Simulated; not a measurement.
## Geometry relaxation of C₃₀N (part 1 of 3)

C₃₀N (defect cell, 31 atoms in the cell), computed with DFT PBE+D3(BJ), scalar-relativistic, plane waves, PAW, no spin polarisation.

The structure derives from a Materials Project entry. It belongs to a series of runs on one base structure; here: N after trading places with the vacancy, charge +0, atoms relaxed.

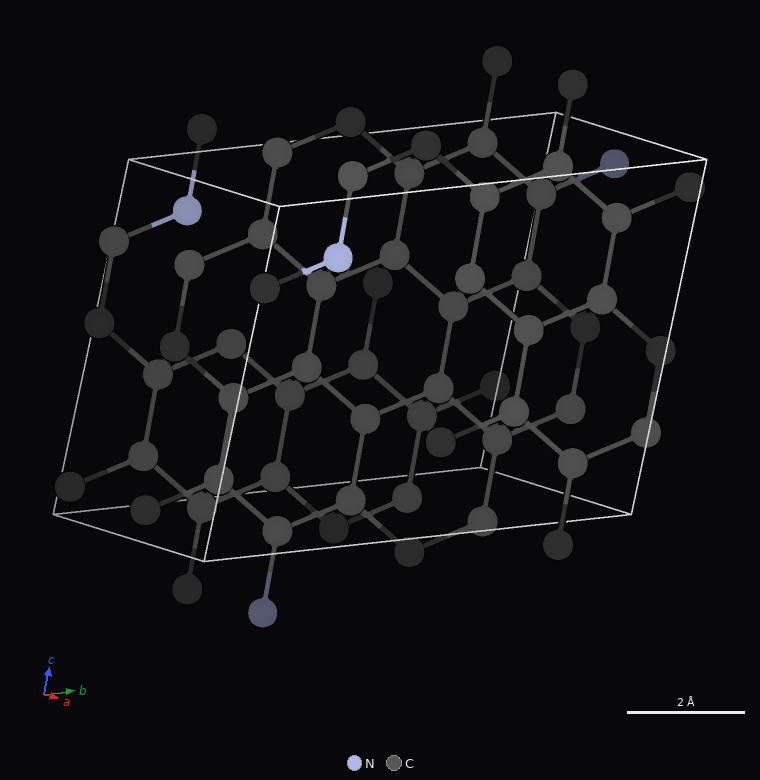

Fig. 1: The starting structure (ball-and-stick view of the cell of the calculation, seen slightly off an axis; neighbours outside the cell are drawn fainter).

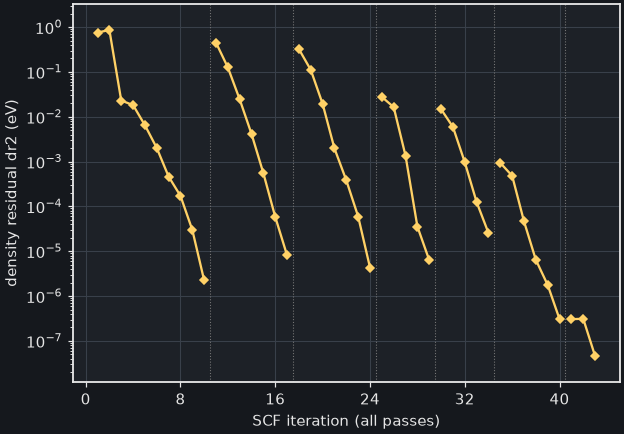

Fig. 2: Convergence of the self-consistent field: density residual dr2 against the SCF iteration. The dotted lines part the SCF passes of the relaxation: geometry steps, rejected trials and re-solves on a re-selected basis. The 7 passes take 3 to 10 iterations each, 43 in all.

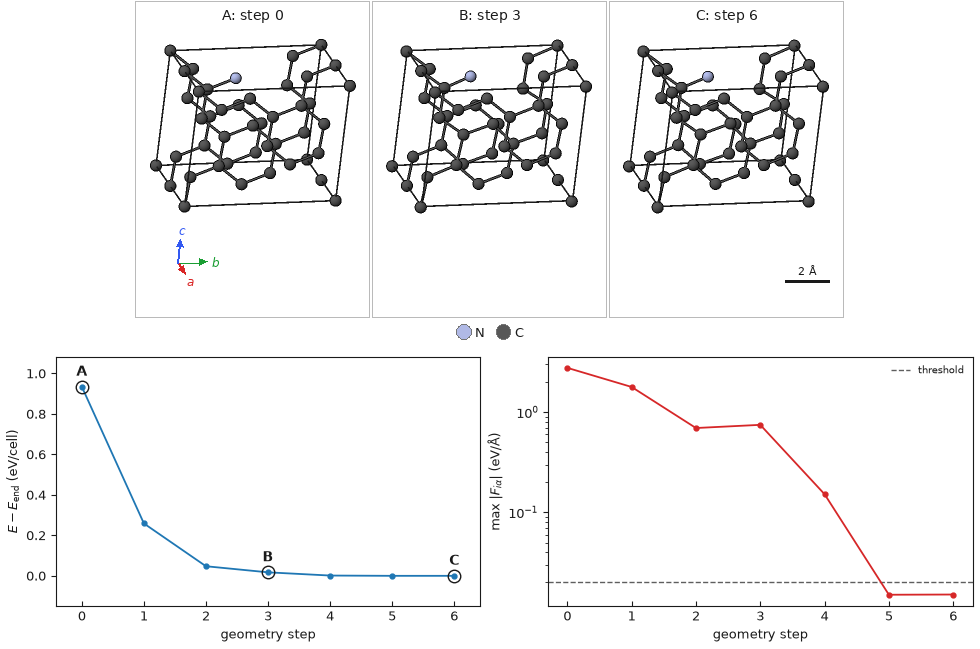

Fig. 3: Frames of the relaxation (ball-and-stick view of the cell of the calculation (origin shifted), seen slightly off an axis) above the curves, on which the letters mark them (the first geometry is step 0 here and step 1 in the log).

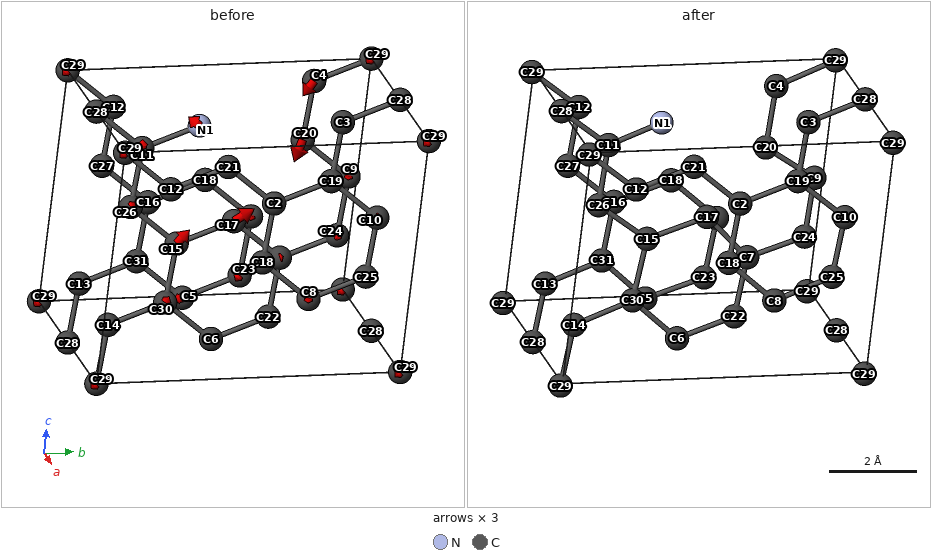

Fig. 4: Before (left) and after (right) the relaxation, at one scale (ball-and-stick view of the cell of the calculation (origin shifted), seen slightly off an axis). The red arrows give the displacements, magnified 3 times. The largest moves, 0.19 Å, are those of C17 and C20. By element the largest moves are C 0.19 Å, N 0.12 Å. The cell stays as it was. Among the contacts that change: N1–C11 1.423 → 1.338 Å, C15–C30 1.423 → 1.494 Å, C15–C17 1.423 → 1.477 Å, C14–C29 1.423 → 1.470 Å. Among the angles that change: C26–C15–C30 120.0° → 114.1°, C20–C9–C27 120.0° → 125.0°, C20–C9–C24 120.0° → 115.3°. The energy falls by 0.934 eV per cell of the calculation in 6 geometry steps. Largest force component: 2.8 eV/Å at the start, 0.015 eV/Å at the end. (Atoms are counted from 1 in the order of the input.)

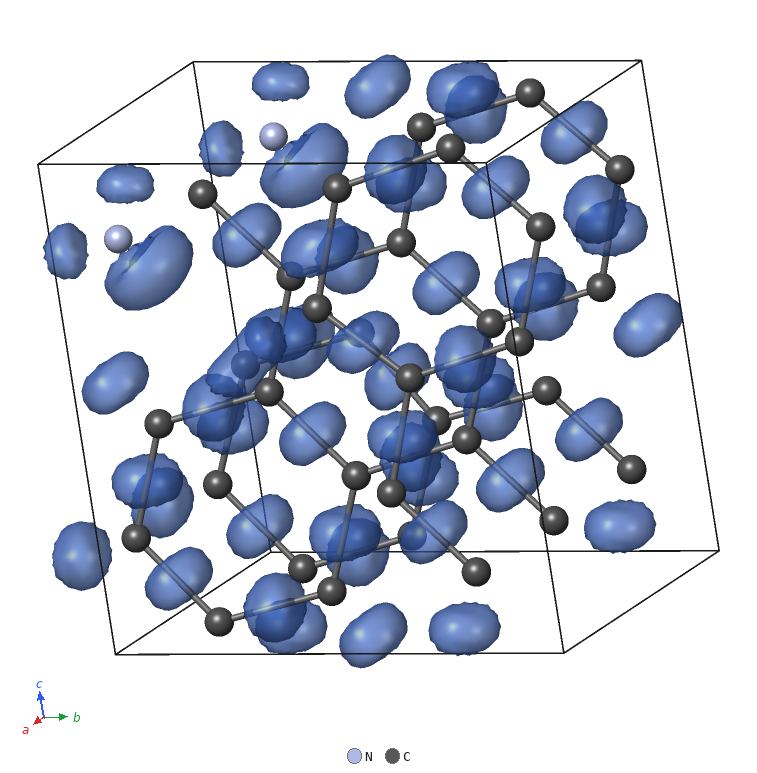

Fig. 5: Isosurface of the electron localisation function at 0.8 (blue), seen slightly off an axis. Only the valence region is drawn (cores and ρ < 0.01 e/Å³ removed). Sticks mark near contacts. The outline is the calculation cell. Values along some short contacts: C–N (1.34 Å): the ELF peaks at about 0.90 between the atoms, which marks localised, shared-pair bonding. C–C (1.38 Å): the ELF peaks at about 0.95 between the atoms, which marks a shared electron pair. The plotted fields are those of the smooth pseudo-waves, so they aren't physical inside the PAW spheres.

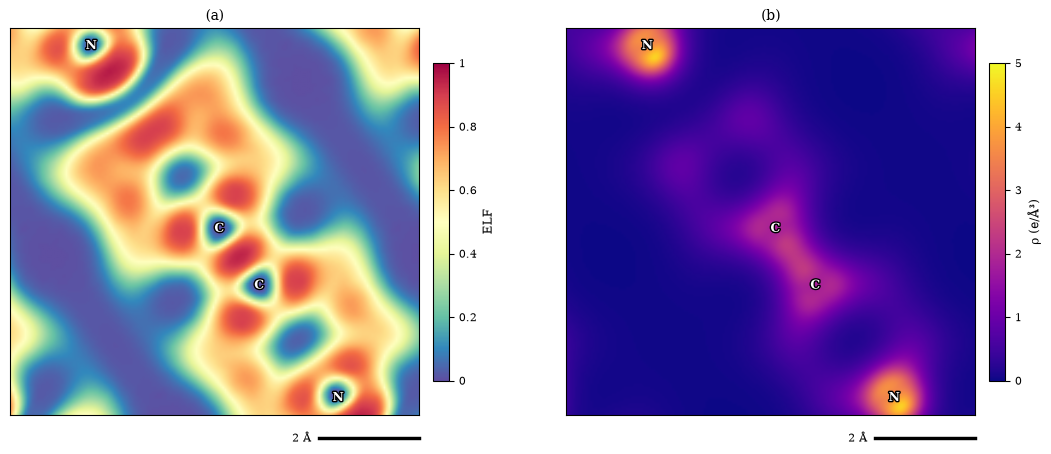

Fig. 6: (a) ELF; (b) valence charge density (pseudo) on the (100) plane of the calculation cell. The section cuts through N and C sites. C–C (1.38 Å): ρ at the midpoint is about 2.2 e/Å³; the ELF peaks at about 0.95 between the atoms, which marks a covalent bond. Away from the nuclei the density in this plane falls to 0.01 e/Å³ at its lowest.

The input that produced these results follows, with the program's output.

**Input file**
```yaml
crystal:
  lattice:
    - [0.0, 0.0, 7.134852261]
    - [1.232369048, 6.4035774147, 3.5674261305]
    - [-6.1618452403, 2.1345258048, 3.5674261305]
  atoms:
    - { symbol: "N", position: [0.0, 0.1666666667, 0.8333333333] }
    - { symbol: C, position: [0.5, 0.3333333333, 0.6666666667] }
    - { symbol: C, position: [0.25, 0.5833333333, 0.9166666667] }
    - { symbol: C, position: [0.75, 0.5833333333, 0.9166666667] }
    - { symbol: C, position: [0.875, 0.2083333333, 0.0416666667] }
    - { symbol: C, position: [0.375, 0.2083333333, 0.0416666667] }
    - { symbol: C, position: [0.125, 0.4583333333, 0.2916666667] }
    - { symbol: C, position: [0.625, 0.4583333333, 0.2916666667] }
    - { symbol: C, position: [0.875, 0.7083333333, 0.5416666667] }
    - { symbol: C, position: [0.375, 0.7083333333, 0.5416666667] }
    - { symbol: C, position: [0.125, 0.9583333333, 0.7916666667] }
    - { symbol: C, position: [0.625, 0.9583333333, 0.7916666667] }
    - { symbol: C, position: [0.0, 0.8333333333, 0.1666666667] }
    - { symbol: C, position: [0.5, 0.8333333333, 0.1666666667] }
    - { symbol: C, position: [0.25, 0.0833333333, 0.4166666667] }
    - { symbol: C, position: [0.75, 0.0833333333, 0.4166666667] }
    - { symbol: C, position: [0.125, 0.2916666667, 0.4583333333] }
    - { symbol: C, position: [0.625, 0.2916666667, 0.4583333333] }
    - { symbol: C, position: [0.375, 0.5416666667, 0.7083333333] }
    - { symbol: C, position: [0.875, 0.5416666667, 0.7083333333] }
    - { symbol: C, position: [0.5, 0.1666666667, 0.8333333333] }
    - { symbol: C, position: [0.25, 0.4166666667, 0.0833333333] }
    - { symbol: C, position: [0.75, 0.4166666667, 0.0833333333] }
    - { symbol: C, position: [0.0, 0.6666666667, 0.3333333333] }
    - { symbol: C, position: [0.5, 0.6666666667, 0.3333333333] }
    - { symbol: C, position: [0.25, 0.9166666667, 0.5833333333] }
    - { symbol: C, position: [0.75, 0.9166666667, 0.5833333333] }
    - { symbol: C, position: [0.125, 0.7916666667, 0.9583333333] }
    - { symbol: C, position: [0.625, 0.7916666667, 0.9583333333] }
    - { symbol: C, position: [0.375, 0.0416666667, 0.2083333333] }
    - { symbol: C, position: [0.875, 0.0416666667, 0.2083333333] }
basis:
  ecutwfc: 420
  xc_grid: 2
kpoints:
  mp_grid: { grid: [4, 4, 4], shift: [0.0, 0.0, 0.0] }
hamiltonian:
  xc: pbe
  dispersion: d3bj
scf:
  occupations: { method: gaussian, width: 0.1 }
output:
  forces: true
  stress: false
  eigenvalues: true
  write_density: true
  write_potential: true
  elf: true
  volumetric_format: npy
relax:
  adjacent_minimum: "off"
  f_tol: 0.02
  max_steps: 60
```

Launch command:
```bash
dft run input.yaml --threads 4 --pin off --max-ram 8192MiB --backend cpu --events-out ev --progress --plain --runs-dir out
```

**Output**
```
Engine: dft, x86_64-unknown-linux-gnu
Pseudopotentials: kind: paw
Pseudopotential: N, paw, valence charge 5, recommended cutoff 420 eV (normal), N.paw
Pseudopotential: C, paw, valence charge 4, recommended cutoff 420 eV (normal), C.paw
Functional definition: PBE
  parameter kappa = 0.804
  parameter beta = 0.06672455060314922
  exchange = pbe_x(kappa = kappa, mu = beta*pi^2/3)
  correlation = pbe_c(beta = beta)
Crystal: 31 atoms, lattice volume = 300.294 Å³
Basis set: ecut = 420 eV, 5865 PW (Γ), exchange–correlation on 96×100×100 points (8 copies of the dense FFT grid, shifted against one another)
Bands: 94, of which v1, the nominal top of the filled ones, is band 63 counted from 1 (62 counted from 0)
Symmetry: 4 space group operations
Space group: Imm2 (ITA 44), of the structure as read, at distance tolerance 6.7e-5 Å
k-points: 18 of 64 (time reversal used)
Non-local potential: N, projectors of the file, l = 0: 2, l = 1: 2, l = 2: 1
Non-local potential: C, projectors of the file, l = 0: 2, l = 1: 2, l = 2: 1
PAW form: soft (Blöchl's): semilocal exchange-correlation on the pseudo side does not see the compensation charge
PAW one-centre angular grid: N, 110 points (default); XC on 64 Gauss nodes
PAW one-centre angular grid: C, 110 points (default); XC on 64 Gauss nodes
Initial density: superposition of atomic densities (neutral atoms: chi_scale 0, normalization atom), corrected by the library's trained network
Initial wavefunctions: pseudopotential atomic-orbital guess
Functional: x = pbe(κ = 0.804, μ = 0.2195149727645171), c = pbe(β = 0.06672455060314922)
SCF iter   1: F=—  HF=-7909.516682 eV  |F-HF|=—  |Δ(HF+E_count)|=         —  Δρ=1.38e-2  dr2=7.57e-1  ethr=1.77e-3  ⟨swp⟩=7.9  Hψ=8645  notcnv=0  defer=232
preconditioner: auto → LDOS  [metal: Δε(μ)=0.075 eV  Ē_g=15.095 eV  σ=0.100 eV  W_gap=0.40  n_scr=66 (ndim 8)  ℏωp=24.0 eV  f_vac=0.052  D(μ)=3.95/eV (n_scr^D=16)  β→1.0]
SCF iter   2: F=—  HF=-7909.446649 eV  |F-HF|=—  |Δ(HF+E_count)|=   7.00e-2  Δρ=1.77e-2  dr2=8.61e-1  ethr=6.06e-4  ⟨swp⟩=2.1  Hψ=2706  notcnv=0  defer=422
SCF iter   3: F=—  HF=-7909.363559 eV  |F-HF|=—  |Δ(HF+E_count)|=   8.31e-2  Δρ=2.27e-3  dr2=2.30e-2  ethr=6.06e-4  ⟨swp⟩=2.0  Hψ=1721  notcnv=0  defer=401
SCF iter   4: F=—  HF=-7909.364019 eV  |F-HF|=—  |Δ(HF+E_count)|=   4.61e-4  Δρ=2.21e-3  dr2=1.82e-2  ethr=1.84e-5  ⟨swp⟩=2.3  Hψ=2378  notcnv=0  defer=366
SCF iter   5: F=—  HF=-7909.362978 eV  |F-HF|=—  |Δ(HF+E_count)|=   1.04e-3  Δρ=1.10e-3  dr2=6.47e-3  ethr=1.45e-5  ⟨swp⟩=1.0  Hψ=1268  notcnv=0  defer=366
SCF iter   6: F=—  HF=-7909.362150 eV  |F-HF|=—  |Δ(HF+E_count)|=   8.29e-4  Δρ=6.34e-4  dr2=2.01e-3  ethr=5.18e-6  ⟨swp⟩=2.1  Hψ=1934  notcnv=0  defer=366
SCF iter   7: F=—  HF=-7909.361763 eV  |F-HF|=—  |Δ(HF+E_count)|=   3.87e-4  Δρ=3.10e-4  dr2=4.63e-4  ethr=1.60e-6  ⟨swp⟩=2.1  Hψ=2112  notcnv=0  defer=366
SCF iter   8: F=—  HF=-7909.361702 eV  |F-HF|=—  |Δ(HF+E_count)|=   6.07e-5  Δρ=1.99e-4  dr2=1.72e-4  ethr=3.71e-7  ⟨swp⟩=2.6  Hψ=2077  notcnv=0  defer=366
SCF iter   9: F=—  HF=-7909.361691 eV  |F-HF|=—  |Δ(HF+E_count)|=   1.13e-5  Δρ=8.58e-5  dr2=2.99e-5  ethr=1.38e-7  ⟨swp⟩=2.0  Hψ=2003  notcnv=0  defer=366
SCF iter  10: F=-7909.361687 eV  HF=-7909.361687 eV  |F-HF|=7.37e-7  |Δ(HF+E_count)|=   3.25e-6  Δρ=2.96e-5  dr2=2.24e-6  ethr=8.00e-9  ⟨swp⟩=26.8  Hψ=19541  notcnv=0
SCF 1 converged in 10 iterations: F = -7909.361687 eV  dr2 = 2.24e-6
  Residual-converged pass: ⟨swp⟩=1.0  Hψ=1764  notcnv=0  max |occ|·‖R‖ = 7.1e-9 eV (tolerance 1.0e-8 eV)  dr2=2.24e-6  dr2_onsite=2.68e-8  max |Δocc| = 3.2e-11
  greatest PAW one-centre occupation: 0.805 electrons in one spin orbital (limit 2), on the N atom at site 0 (counted from 0), in its partial waves of l = 0
relax step   1: F+E_penalty+E_count = -7909.36168672 eV  Δ(F+E_penalty+E_count) = +0.000e0 eV  max|allowed force component| = 2.773e0 eV/Å  Δτ_max = 0.0000 Å  (10 SCF iters, dr2 threshold 1.00e-5 eV, accepted)
Initial density: handed on by an earlier stage of this run
Initial wavefunctions: those handed on with the density
iter 1 solved again at ethr=3.57e-4 eV; its pass at ethr=3.10e-3 eV (dr2=4.46e-1 eV) is discarded
SCF iter   1: F=—  HF=-7910.138034 eV  |F-HF|=—  |Δ(HF+E_count)|=         —  Δρ=1.29e-2  dr2=4.49e-1  ethr=3.57e-4  ⟨swp⟩=1.0  Hψ=5660  notcnv=0  defer=419
preconditioner: auto → LDOS  [metal: Δε(μ)=0.010 eV  Ē_g=15.096 eV  σ=0.100 eV  W_gap=0.05  n_scr=66 (ndim 8)  ℏωp=24.0 eV  f_vac=0.060  D(μ)=3.84/eV (n_scr^D=16)  β→1.0]
SCF iter   2: F=—  HF=-7910.063964 eV  |F-HF|=—  |Δ(HF+E_count)|=   7.41e-2  Δρ=6.25e-3  dr2=1.26e-1  ethr=3.57e-4  ⟨swp⟩=2.0  Hψ=2528  notcnv=0  defer=419
SCF iter   3: F=—  HF=-7910.043055 eV  |F-HF|=—  |Δ(HF+E_count)|=   2.09e-2  Δρ=2.36e-3  dr2=2.44e-2  ethr=1.01e-4  ⟨swp⟩=2.0  Hψ=2910  notcnv=0  defer=425
SCF iter   4: F=—  HF=-7910.037923 eV  |F-HF|=—  |Δ(HF+E_count)|=   5.13e-3  Δρ=8.80e-4  dr2=4.13e-3  ethr=1.95e-5  ⟨swp⟩=2.0  Hψ=2126  notcnv=0  defer=425
SCF iter   5: F=—  HF=-7910.037365 eV  |F-HF|=—  |Δ(HF+E_count)|=   5.58e-4  Δρ=3.83e-4  dr2=5.50e-4  ethr=3.31e-6  ⟨swp⟩=2.0  Hψ=1865  notcnv=0  defer=425
SCF iter   6: F=—  HF=-7910.037308 eV  |F-HF|=—  |Δ(HF+E_count)|=   5.71e-5  Δρ=1.50e-4  dr2=5.84e-5  ethr=8.00e-8  ⟨swp⟩=21.2  Hψ=17820  notcnv=0
SCF iter   7: F=-7910.037296 eV  HF=-7910.037302 eV  |F-HF|=5.79e-6  |Δ(HF+E_count)|=   5.74e-6  Δρ=4.60e-5  dr2=8.10e-6  ethr=4.67e-8  ⟨swp⟩=13.7  Hψ=15760  notcnv=0
SCF 2 converged in 7 iterations: F = -7910.037296 eV  dr2 = 8.10e-6
  greatest PAW one-centre occupation: 0.808 electrons in one spin orbital (limit 2), on the N atom at site 0 (counted from 0), in its partial waves of l = 0
relax step   2: F+E_penalty+E_count = -7910.03729624 eV  Δ(F+E_penalty+E_count) = -6.756e-1 eV  max|allowed force component| = 1.787e0 eV/Å  Δτ_max = 0.0739 Å  (7 SCF iters, dr2 threshold 1.00e-4 eV, accepted)
iter 1 solved again at ethr=2.56e-4 eV; its pass at ethr=3.10e-3 eV (dr2=3.20e-1 eV) is discarded
```

Cost: a run of the PBE+D3(BJ) relaxation behind this (31 atoms in its input) needed 45 s of wall time on 4 threads of AMD EPYC 9R45 (Zen 5), with a peak memory of 1.1 GiB. The host was shared, so the time is rough. The program was a development build.
